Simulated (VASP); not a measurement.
**BaMoO3: 7 runs along one coordinate**

System: BaMoO3 (Pm-3m, 5 atoms in the cell).
Method: Kohn-Sham DFT of a periodic cell, PBE, VASP PAW PBE potentials, recommended, no spin polarisation (VASP 6.6.1).

The 7 runs differ only in the geometry, by an even scaling of the cell at fixed fractional positions. The structure derives from a Materials Project entry.

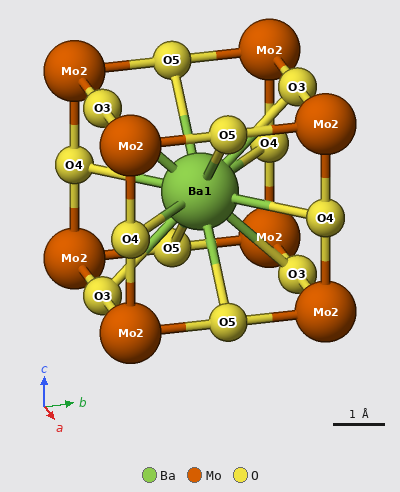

Figure 1. The structure of run 4 (ball-and-stick view of the cell of the calculation, seen at an oblique angle; atoms are numbered from 1 in the order of the input).

## INCAR of run 4
```
PREC = Accurate ; ENCUT = 520
EDIFF = 1E-7 ; ISMEAR = -1
SIGMA = 0.05 ; LREAL = F
LASPH = T ; NELM = 100
ALGO = Normal ; ISIF = 2
LWAVE = F ; LCHARG = F
GGA = PE ; NBANDS = 29
```

## KPOINTS of run 4
```
regular mesh
0
Gamma
  7 7 7
```

## POSCAR of run 4
```
BaMoO3
1.0
    4.0483993600      0.0000000000      0.0000000000
    0.0000000000      4.0483993600      0.0000000000
    0.0000000000      0.0000000000      4.0483993600
Ba Mo O
1 1 3
Direct
    0.5000000000      0.5000000000      0.5000000000
    0.0000000000      0.0000000000      0.0000000000
    0.5000000000      0.0000000000      0.0000000000
    0.0000000000      0.0000000000      0.5000000000
    0.0000000000      0.5000000000      0.0000000000
```

Command:
```bash
cat potpaw_PBE.64/Ba_sv/POTCAR potpaw_PBE.64/Mo_sv/POTCAR potpaw_PBE.64/O/POTCAR > POTCAR
mpirun -np 1 vasp_std > vasp.out
```

Run 6 has the same physical settings and fractional positions; its lattice vectors (Å) are:
```
   4.101674    0.000000    0.000000
   0.000000    4.101674    0.000000
   0.000000    0.000000    4.101674
```

## Results, with one run withheld

```csv
run,volume per atom (Å³),"free energy per atom, from the lowest run given (meV)",pressure (GPa)
1,12.474,52.66,16.99
2,12.739,28.44,11.95
3,13.005,12.13,7.45
4,13.270,2.90,3.41
5,13.536,0.00,−0.20
6,13.801,?,?
7,14.066,10.64,−6.34
```

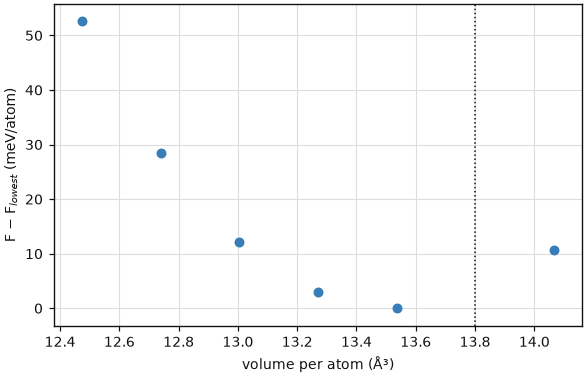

Figure 2. Free energy per atom of the runs given; the dotted line marks run 6.

What should run 6 give?

A cubic polynomial in V^(−2/3) (the Birch–Murnaghan form), fitted to the 6 runs given, misses them by at most 0.02 meV per atom. With x = V^(−2/3) − 0.17936 Å⁻², it reads F = 5.7637 + 3531.2 x + 5.4462e+05 x² + 9.685e+05 x³ (meV per atom). At run 6 it gives 2.79 meV per atom, and the run itself gives 2.77. The slope of the fit gives a pressure −dF/dV of −3.27 GPa there, and the run prints −3.44 GPa. The two needn't agree exactly: the fit is approximate, and the printed stress carries an error of its own. The fit has its minimum at 13.533 Å³ per atom, where V d²F/dV² gives 175 GPa: the bulk modulus at this level, since symmetry fixes the shape and the positions.

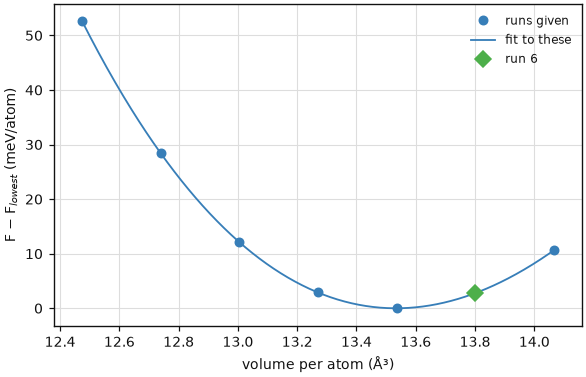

Figure 3. The fit and the withheld run.

## OSZICAR and lines of OUTCAR (run 6)
```
N       E                     dE             d eps       ncg     rms          rms(c)
DAV:   1     0.319660316087E+03    0.31966E+03   -0.22958E+04  1160   0.142E+03
DAV:   2    -0.302938539255E+02   -0.34995E+03   -0.34128E+03  1412   0.363E+02
DAV:   3    -0.463548961782E+02   -0.16061E+02   -0.15927E+02  1352   0.787E+01
DAV:   4    -0.468852396857E+02   -0.53034E+00   -0.52877E+00  1739   0.987E+00
DAV:   5    -0.468891662472E+02   -0.39266E-02   -0.39248E-02  1412   0.853E-01    0.343E+01
DAV:   6    -0.400779375094E+02    0.68112E+01   -0.43940E+01  1238   0.384E+01    0.101E+01
DAV:   7    -0.396056190325E+02    0.47232E+00   -0.48882E+00  1269   0.137E+01    0.918E+00
DAV:   8    -0.395785948932E+02    0.27024E-01   -0.76845E-01  1318   0.591E+00    0.212E+00
DAV:   9    -0.395437812638E+02    0.34814E-01   -0.68847E-02  1308   0.180E+00    0.657E-01
DAV:  10    -0.395395595909E+02    0.42217E-02   -0.14854E-02  1410   0.793E-01    0.958E-02
DAV:  11    -0.395397394785E+02   -0.17989E-03   -0.11075E-03  1479   0.195E-01    0.265E-02
DAV:  12    -0.395397776901E+02   -0.38212E-04   -0.76159E-05  1526   0.546E-02    0.213E-02
DAV:  13    -0.395397799971E+02   -0.23071E-05   -0.42261E-05  1328   0.456E-02    0.140E-02
DAV:  14    -0.395397785098E+02    0.14873E-05   -0.92649E-06  1334   0.211E-02    0.140E-03
DAV:  15    -0.395397784629E+02    0.46938E-07   -0.40044E-07  1312   0.356E-03
   1 F= -.39539778E+02 E0= -.39524275E+02  d E =-.310065E-01
[... from OUTCAR:]
  free energy    TOTEN  =       -39.53977846 eV
  energy without entropy =      -39.50877195  energy(sigma->0) =      -39.52427521
 E-fermi :   6.6995     XC(G=0): -11.2058     alpha+bet :-13.9687
  free  energy   TOTEN  =       -39.5397784629 eV
  energy  without entropy=      -39.5087719482  energy(sigma->0) =      -39.52427521
```

Wall times with 5 atoms in the input: PBE equation of state (6 runs), 28 to 34 s each; PBE single point, 31 s. They ran on one MPI rank of AMD EPYC 7R13 (Zen 3). Each time covers all that its run computed. The hosts were shared, so the times are rough.
